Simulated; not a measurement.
**WO2: single-point calculation (part 2 of 2)**

WO2 (6 atoms in the cell); DFT PBEsol+U+J, non-collinear, scalar-relativistic, plane waves, PAW, U = 8 eV, J = 0.7 eV on W atom 1 d; U = 8 eV, J = 0.7 eV on W atom 2 d; cutoff 420 eV, 4×4×7 k-mesh, Gaussian smearing of 0.05 eV, non-collinear spins. The structure derives from an entry of the Crystallography Open Database. It belongs to a series of runs on one base structure; here: canted directions held.

Log, continued
```
--- Per-component energies (eV) ---
  E_band       = -327.876729
  E_kinetic    = 1619.857052
  E_local      = -3160.930333  (includes V_loc(G=0)·N_el)
  E_nonlocal   = 202.754892
  E_hartree    = 1136.243022
  E_xc         = -822.796225
  E_vxc        = -852.379166  (∫ρ·V_xc dr)
  E_hubbard    = 10.366753  (on-site DFT+U / exact-exchange correction)
  E_vhub       = -7.902498  (the Hubbard potential's part of the band-sum identity)
  E_paw        = -17485.827840  (= ΣΔE_a)
  E_vpaw       = -401.772738  (= ΣTr[D̂ρ^β])
  E_aug_tail   = 0.009813  (compensation charges beyond the density's cutoff)
  E_constr_dc  = -0.000015  (∫m·b dr)
  E_ewald      = -4242.621760
  E_core_change = 0.584736  (= ΣΔE_core)
  E_smearing   = -0.000000  (= −TS)
  E_closure    = -0.000000  (closes the sum)
  E_penalty    = -0.000015  (constraint; not in F)
  Σ components = -22742.359891   (vs F -22742.359891, Δ=0.00e0)
--- DFT+U+J on-site energies (Liechtenstein; fll double counting; per corrected site; eV) ---
  site 0 (l=d): U=8.0000  J=0.7000  Tr N=3.9227  E_int=49.230007  E_dc=44.046631  E_U=5.183376
  site 1 (l=d): U=8.0000  J=0.7000  Tr N=3.9227  E_int=49.230011  E_dc=44.046635  E_U=5.183377
--- Hubbard shell moments (per corrected site; Tr N, ν in electrons; μ in μ_B) ---
  shell 0: Tr N=3.9227  μ_S=(+0.0066, +0.0000, +1.6801)  μ_L=(+0.0000, +0.0000, +0.0000)  μ=(+0.0066, +0.0000, +1.6801)  ν=0.0232 along (-0.023, +0.000, +1.000)
  shell 1: Tr N=3.9227  μ_S=(+0.8458, -0.0000, -1.4517)  μ_L=(+0.0000, +0.0000, +0.0000)  μ=(+0.8458, -0.0000, -1.4517)  ν=0.0232 along (+0.480, -0.000, -0.877)
--- Specified on-site occupations, and those of the state reported ---
  electrons in the specified blocks: 4.2000 specified, 7.8455 found
  site 1 (l=d): largest change of an orbital's occupation 0.3111; electrons 2.1000 specified, 3.9227 found; spectral distance 0.6796
  site 0 (l=d): largest change of an orbital's occupation 0.3111; electrons 2.1000 specified, 3.9227 found; spectral distance 0.6796
--- Forces (eV/Å), atoms counted from 1 ---
  atom   1  W      0.00000000     0.00000000     0.00000000
  atom   2  W      0.00000000     0.00000000     0.00000000
  atom   3  O     -2.14029691    -2.14017706     0.00000000
  atom   4  O      2.14022776    -2.14024524     0.00000000
  atom   5  O      2.14029691     2.14017706    -0.00000000
  atom   6  O     -2.14022776     2.14024524    -0.00000000
  max |Σ_I F_I| component: 0.00e0 eV/Å
--- Stress (GPa, compression-positive) ---
       14.140414       0.000040       0.000000
        0.000036      14.139444      -0.000000
        0.000000      -0.000000      85.962179
  P = ⅓ Tr σ = 38.0807 GPa (380.807 kbar)
--- Band table (eV; the first three rows and the last of 58) ---
  k-point 0: bands = ["-61.1935", "-61.1928", "-60.4398", "-60.4367", "-25.7920", "-25.7920", "-25.6936", "-25.6935", "-25.1106", "-25.1053", "-24.9559", "-24.9558", "-24.8750", "-24.8750", "-23.8459", "-23.8403", "-6.5753", "-6.5257", "-5.2731", "-5.2351", "-4.3016", "-4.3016", "-4.2003", "-4.2003", "3.4953", "3.7955", "6.0135", "6.1528", "6.9617", "7.0690", "8.0873", "8.0873", "8.3939", "8.3939", "9.0826", "9.0826", "9.1405", "9.1405", "9.9040", "10.0594", "10.6919", "10.7320", "11.1311", "11.1311", "11.1649", "11.1649", "11.4603", "11.4961", "11.6138", "11.6138", "11.7164", "11.7622", "16.1648", "16.2112", "16.2533", "16.5652", "18.2918", "18.3758", "18.7080", "18.8884", "19.2759", "19.3023", "19.3023", "19.5236"]
  k-point 1: bands = ["-61.1773", "-61.1770", "-60.4351", "-60.4330", "-25.7528", "-25.7528", "-25.6777", "-25.6777", "-25.3208", "-25.3158", "-24.9183", "-24.9183", "-24.8575", "-24.8575", "-24.0333", "-24.0297", "-6.2431", "-6.1976", "-5.0361", "-5.0004", "-4.4109", "-4.4109", "-4.3402", "-4.3402", "4.2020", "4.4843", "6.3732", "6.4971", "7.0451", "7.0451", "7.2340", "7.3380", "7.7490", "7.7490", "8.7960", "8.8419", "9.6691", "9.6691", "9.8553", "9.8553", "10.0298", "10.0298", "10.1895", "10.3406", "10.9620", "10.9620", "11.6281", "11.6831", "11.7233", "11.7562", "12.7212", "12.7212", "16.0170", "16.3422", "16.7739", "16.8167", "18.8835", "18.8835", "18.9761", "19.0000", "19.0492", "19.2283", "19.4845", "19.5461"]
  k-point 2: bands = ["-61.1509", "-61.1498", "-60.4125", "-60.4121", "-25.7579", "-25.7532", "-25.6680", "-25.6680", "-25.6363", "-25.6363", "-24.8375", "-24.8375", "-24.8185", "-24.8185", "-24.4508", "-24.4501", "-5.4494", "-5.4071", "-4.7013", "-4.7013", "-4.6694", "-4.6694", "-4.5414", "-4.5098", "5.7987", "5.8649", "5.8649", "6.0580", "7.1365", "7.1985", "7.2212", "7.2626", "7.4661", "7.4661", "8.0188", "8.1116", "8.6362", "8.7188", "8.7188", "8.7825", "10.1375", "10.1375", "10.3682", "10.3682", "10.4472", "10.4472", "11.4678", "11.4843", "12.7431", "12.8177", "13.5733", "13.5733", "15.7046", "16.0462", "18.1456", "18.2035", "18.2564", "18.4100", "18.6290", "18.6290", "19.9203", "20.0597", "20.8836", "20.9309"]
  k-point 57: bands = ["-61.1386", "-61.1386", "-60.3813", "-60.3813", "-26.0719", "-26.0719", "-25.6050", "-25.6050", "-25.5960", "-25.5959", "-24.7999", "-24.7998", "-24.7845", "-24.7845", "-24.7642", "-24.7642", "-5.0019", "-5.0019", "-4.9897", "-4.9896", "-4.4326", "-4.4326", "-4.2933", "-4.2933", "4.7589", "4.7589", "5.7698", "5.7698", "7.0628", "7.0628", "7.5676", "7.5676", "7.9336", "7.9336", "8.2327", "8.2327", "8.3185", "8.3185", "8.5468", "8.5468", "10.5528", "10.5529", "10.6664", "10.6664", "10.8677", "10.8677", "11.1630", "11.1630", "13.2803", "13.2803", "14.3543", "14.3543", "16.1969", "16.1969", "16.5943", "16.5943", "18.0939", "18.0939", "20.3051", "20.3051", "20.8128", "20.8128", "21.8828", "21.8828"]
Occupation matrices written to [file]
--- Löwdin populations: 6 sites ---
  site symbol       q [e]
     0      W     12.3858
     1      W     12.3858
     2      O      6.7425
     3      O      6.7425
     4      O      6.7425
     5      O      6.7425
  spilling = 0.004972 (of n_electrons = 52.000000)
--- Occupation matrices: 2 shells (run DFT+U table (all-electron-ortho-atomic); ε = 6.83e-3) ---
  W0 d_5D: site group D2h (mmm)
  W0 d_5D spinor Tr n = 3.9227  λ = 0.125 0.133 0.186 0.220 0.314 0.326 0.326 0.331 0.978 0.984  [z2 0.79 (T2g 1.00) Ag(1.00) | yz 0.50 (T2g 1.00) B2g(1.00) | x2-y2 1.00 (T2g 1.00) B1g(1.00) | x2-y2 1.00 (T2g 1.00) B1g(1.00) | xy 0.75 (Eg 1.00) Ag(1.00) | 3× xz 0.33 (Eg 1.00) B3g(0.67) | 2× z2 0.36 (T2g 1.00) Ag(0.50)]
  specified occupation → W0 d_5D spinor: matrix, ‖Δ‖_F = 0.6820, Tr Δ = -1.8227, displaced = 0.9114, d_λ = 0.6796; orbital distance = 0.0708
  W1 d_5D: site group D2h (mmm)
  W1 d_5D spinor Tr n = 3.9227  λ = 0.125 0.133 0.186 0.220 0.314 0.326 0.326 0.331 0.978 0.984  [z2 0.79 (T2g 1.00) Ag(1.00) | yz 0.50 (T2g 1.00) B2g(1.00) | x2-y2 1.00 (T2g 1.00) B1g(1.00) | x2-y2 1.00 (T2g 1.00) B1g(1.00) | xy 0.75 (Eg 1.00) Ag(1.00) | 3× yz 0.33 (Eg 1.00) B3g(0.67) | 2× z2 0.36 (T2g 1.00) Ag(0.50)]
  specified occupation → W1 d_5D spinor: matrix, ‖Δ‖_F = 0.6820, Tr Δ = -1.8227, displaced = 0.9114, d_λ = 0.6796; orbital distance = 0.0708
  Tr n, λ and their labels are of the run-group-symmetrised matrices; stabiliser: 32 of 32 elements of G0×{1,Θ} up to a turn of all spins (closed), max defect 1.5e-4 at τ = 1.4e-3
```

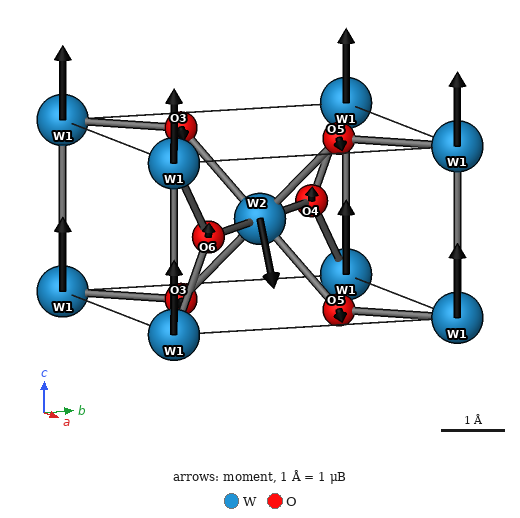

*Magnetic moments of the sites as black arrows (ball-and-stick view of the cell of the calculation, seen slightly off an axis; atoms are numbered from 1 in the order of the input); small moments hardly show.*

Site moments: W1, W2 (1.22 μB); all 4 O atoms (0.24 μB). They are counted near the atoms and needn't add up to the moment of the cell.

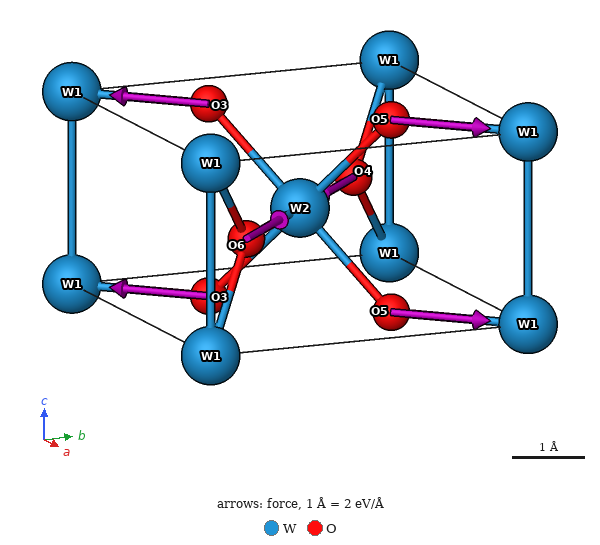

*Forces on the atoms as pink arrows (ball-and-stick view of the cell of the calculation, seen slightly off an axis; atoms are numbered from 1 in the order of the input).*

The largest act on all 4 O atoms (3.03 eV/Å). The geometry is not a stationary point of this energy.

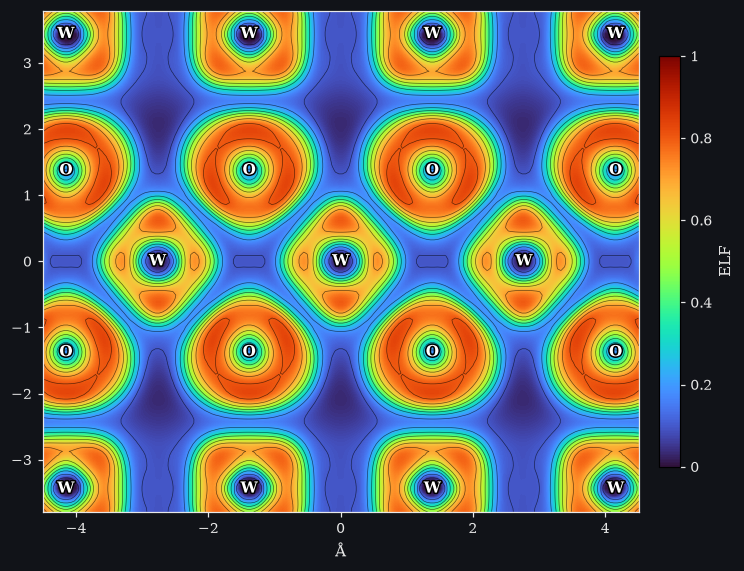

*ELF on the (110) plane of the calculation cell.*

The plane passes through W and O nuclei. W–O (1.95 Å): the ELF peaks at about 0.80 in the valence shell of O, 0.6 Å from its nucleus, and drops to about 0.20 between the two atoms. W–W (2.77 Å): the ELF is about 0.10 at the midpoint. W–O (2.06 Å): the ELF is about 0.20 at the midpoint. The strong features right at W lie inside the PAW spheres (semicore, d or f shells) and say nothing about bonding. In a PAW calculation such maps are meaningful between the atoms, not at the nuclei.

The run was set up as follows.

The input
```yaml
crystal:
  lattice:
    - [4.8600002, 0.0, 0.0]
    - [0.0, 4.8600002, 0.0]
    - [0.0, 0.0, 2.77000011]
  atoms:
    - { symbol: W, position: [0.0, 0.0, 0.0], spin: 2.0, spin_axis: [0.0, 0.0, 1.0] }
    - { symbol: W, position: [0.5, 0.5, 0.5], spin: 2.0, spin_axis: [0.5, 0.0, -0.866025] }
    - { symbol: O, position: [0.3, 0.3, 0.0] }
    - { symbol: O, position: [0.2, 0.8, 0.5] }
    - { symbol: O, position: [0.7, 0.7, 0.0] }
    - { symbol: O, position: [0.8, 0.2, 0.5] }
basis:
  ecutwfc: 420
  ecutrho_ratio: 4
kpoints:
  mp_grid: { grid: [4, 4, 7] }
hamiltonian:
  xc: pbesol
  hubbard:
    sites:
      - { site: 0, l: d, u: 8.0, j: 0.7, starting_ns: [{ occupation_matrix: s0 }] }
      - { site: 1, l: d, u: 8.0, j: 0.7, starting_ns: [{ occupation_matrix: s1 }] }
    occupation_matrices:
      s0:
        spinor_matrix:
          - [[0.66988, 0.0], [0.0, 0.0], [0.0, 0.0], [0.0, 0.0], [0.44164, 0.0], [0.0, 0.0], [0.0, 0.0], [0.0, 0.0], [0.0, 0.0], [0.0, 0.0]]
          - [[0.0, 0.0], [0.495, 0.0], [0.475, 0.0], [0.0, 0.0], [0.0, 0.0], [0.0, 0.0], [0.0, 0.0], [0.0, 0.0], [0.0, 0.0], [0.0, 0.0]]
          - [[0.0, 0.0], [0.475, 0.0], [0.495, 0.0], [0.0, 0.0], [0.0, 0.0], [0.0, 0.0], [0.0, 0.0], [0.0, 0.0], [0.0, 0.0], [0.0, 0.0]]
          - [[0.0, 0.0], [0.0, 0.0], [0.0, 0.0], [0.02, 0.0], [0.0, 0.0], [0.0, 0.0], [0.0, 0.0], [0.0, 0.0], [0.0, 0.0], [0.0, 0.0]]
          - [[0.44164, 0.0], [0.0, 0.0], [0.0, 0.0], [0.0, 0.0], [0.32012, 0.0], [0.0, 0.0], [0.0, 0.0], [0.0, 0.0], [0.0, 0.0], [0.0, 0.0]]
          - [[0.0, 0.0], [0.0, 0.0], [0.0, 0.0], [0.0, 0.0], [0.0, 0.0], [0.02, 0.0], [0.0, 0.0], [0.0, 0.0], [0.0, 0.0], [0.0, 0.0]]
          - [[0.0, 0.0], [0.0, 0.0], [0.0, 0.0], [0.0, 0.0], [0.0, 0.0], [0.0, 0.0], [0.02, 0.0], [0.0, 0.0], [0.0, 0.0], [0.0, 0.0]]
          - [[0.0, 0.0], [0.0, 0.0], [0.0, 0.0], [0.0, 0.0], [0.0, 0.0], [0.0, 0.0], [0.0, 0.0], [0.02, 0.0], [0.0, 0.0], [0.0, 0.0]]
          - [[0.0, 0.0], [0.0, 0.0], [0.0, 0.0], [0.0, 0.0], [0.0, 0.0], [0.0, 0.0], [0.0, 0.0], [0.0, 0.0], [0.02, 0.0], [0.0, 0.0]]
          - [[0.0, 0.0], [0.0, 0.0], [0.0, 0.0], [0.0, 0.0], [0.0, 0.0], [0.0, 0.0], [0.0, 0.0], [0.0, 0.0], [0.0, 0.0], [0.02, 0.0]]
      s1:
        spinor_matrix:
          - [[0.06353, 0.0], [0.0, 0.0], [0.0, 0.0], [0.0, 0.0], [-0.02958, 0.0], [0.16247, 0.0], [0.0, 0.0], [0.0, 0.0], [0.0, 0.0], [-0.11041, 0.0]]
          - [[0.0, 0.0], [0.05182, 0.0], [-0.03182, 0.0], [0.0, 0.0], [0.0, 0.0], [0.0, 0.0], [0.11875, 0.0], [-0.11875, 0.0], [0.0, 0.0], [0.0, 0.0]]
          - [[0.0, 0.0], [-0.03182, 0.0], [0.05182, 0.0], [0.0, 0.0], [0.0, 0.0], [0.0, 0.0], [-0.11875, 0.0], [0.11875, 0.0], [0.0, 0.0], [0.0, 0.0]]
          - [[0.0, 0.0], [0.0, 0.0], [0.0, 0.0], [0.02, 0.0], [0.0, 0.0], [0.0, 0.0], [0.0, 0.0], [0.0, 0.0], [0.0, 0.0], [0.0, 0.0]]
          - [[-0.02958, 0.0], [0.0, 0.0], [0.0, 0.0], [0.0, 0.0], [0.0401, 0.0], [-0.11041, 0.0], [0.0, 0.0], [0.0, 0.0], [0.0, 0.0], [0.07503, 0.0]]
          - [[0.16247, 0.0], [0.0, 0.0], [0.0, 0.0], [0.0, 0.0], [-0.11041, 0.0], [0.62635, 0.0], [0.0, 0.0], [0.0, 0.0], [0.0, 0.0], [-0.41205, 0.0]]
          - [[0.0, 0.0], [0.11875, 0.0], [-0.11875, 0.0], [0.0, 0.0], [0.0, 0.0], [0.0, 0.0], [0.46318, 0.0], [-0.44318, 0.0], [0.0, 0.0], [0.0, 0.0]]
          - [[0.0, 0.0], [-0.11875, 0.0], [0.11875, 0.0], [0.0, 0.0], [0.0, 0.0], [0.0, 0.0], [-0.44318, 0.0], [0.46318, 0.0], [0.0, 0.0], [0.0, 0.0]]
          - [[0.0, 0.0], [0.0, 0.0], [0.0, 0.0], [0.0, 0.0], [0.0, 0.0], [0.0, 0.0], [0.0, 0.0], [0.0, 0.0], [0.02, 0.0], [0.0, 0.0]]
          - [[-0.11041, 0.0], [0.0, 0.0], [0.0, 0.0], [0.0, 0.0], [0.07503, 0.0], [-0.41205, 0.0], [0.0, 0.0], [0.0, 0.0], [0.0, 0.0], [0.30002, 0.0]]
    ns_hold: { iters: 8 }
scf:
  occupations: { method: gaussian, width: 0.05 }
  lower_state_search: "off"
  max_iter: 150
output:
  forces: true
  stress: true
  eigenvalues: true
  populations: true
  hubbard: { sites: [{ site: 0, l: d }, { site: 1, l: d }] }
  write_density: true
  write_potential: true
  elf: true
  volumetric_format: npy
magnetization:
  noncollinear: true
  spin_orbit: false
  spin_locking: { lock_directions: true }
```

Launched with:
```bash
dft run input.yaml --threads 4 --pin off --max-ram 6144MiB --backend cpu --events-out ev --progress --plain --runs-dir out
```

Key numbers

```csv
quantity,value
outcome,converged
space group (tolerance 0.01 Å),P4₂/mnm (136)
electrons treated,52
free energy,−22742.3599 eV
Fermi energy,15.096 eV
gap on the k-point mesh,1.22 eV
net moment of the cell,0.95 μB
integrated absolute moment,3.64 μB
pressure,38.08 GPa
largest force (length of the vector),3.027 eV/Å
hardware,"4 threads of Arm Neoverse N1, 98 GiB of memory available, shared host"
wall time,3.7 min (CPU time 15 min)
peak memory,0.79 GiB
```

Remarks

Notes on the run: the SCF threshold is looser than advised for the printed stress.
